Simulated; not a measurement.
Cell and atoms:

```
Mg O
1.0
     3.08114    0.00000    0.00000
    -1.54057    2.66835    0.00000
     0.00000    0.00000   10.06266
Mg O
3 6
Direct
  0.00000 0.00000 0.00000
  0.66667 0.33333 0.33333
  0.33333 0.66667 0.66667
  0.66667 0.33333 0.76212
  0.66667 0.33333 0.90455
  0.33333 0.66667 0.09545
  0.33333 0.66667 0.23788
  0.00000 0.00000 0.42879
  0.00000 0.00000 0.57121
```

Question: Characterise the structure given above.

Answer: Formula: MgO$_{2}$. Space group R-3m (No. 166), lattice rhombohedral (trigonal R). Atoms per cell: 9 (3 Mg, 6 O). The Mg atoms are each bonded to six O in a distorted octahedral arrangement at 2.02 Å. O is surrounded by three Mg and one O in a distorted tetrahedral arrangement (2.02 Å to Mg, 1.43 Å to O). The bonds build a three-dimensional framework.

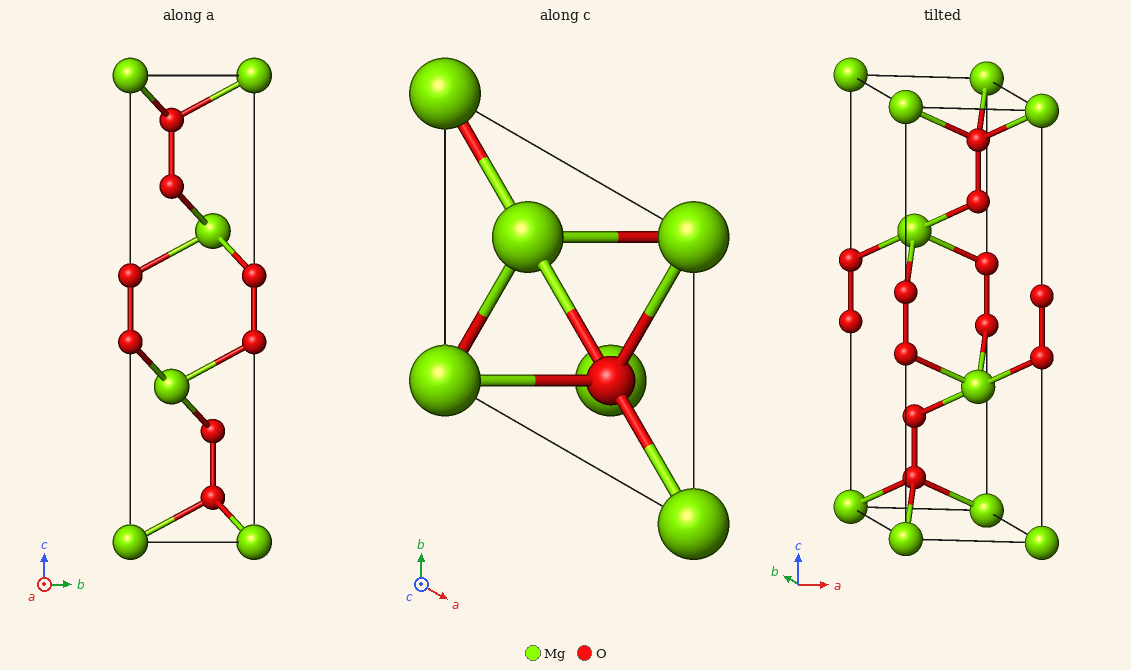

Drawn in the ball-and-stick manner and seen along the a axis, along the c axis and slightly off an axis. The parallelepiped is the conventional unit cell. Colours: magnesium green, oxygen red.

The structure comes from a structure listed in the Materials Project. The cell was then strained or its atoms displaced on purpose. It was run through an electronic-structure code as a DFT input.

At this level of theory the run's own cell isn't at rest (compressed, at 14 GPa), so its distances can differ from those at equilibrium, the more so the softer the solid.

Cost: the r2SCAN single point behind this (3 atoms in its input) took 6.9 s of wall time on one thread of Intel Xeon Platinum 8488C (Sapphire Rapids), with a peak memory of 0.52 GiB. The command was `dft run input.yaml --threads 1 --pin off --max-ram 2560MiB --backend cpu --events-out ev --progress --plain --runs-dir out`. The host was shared, so the time is rough. The program was a development build.
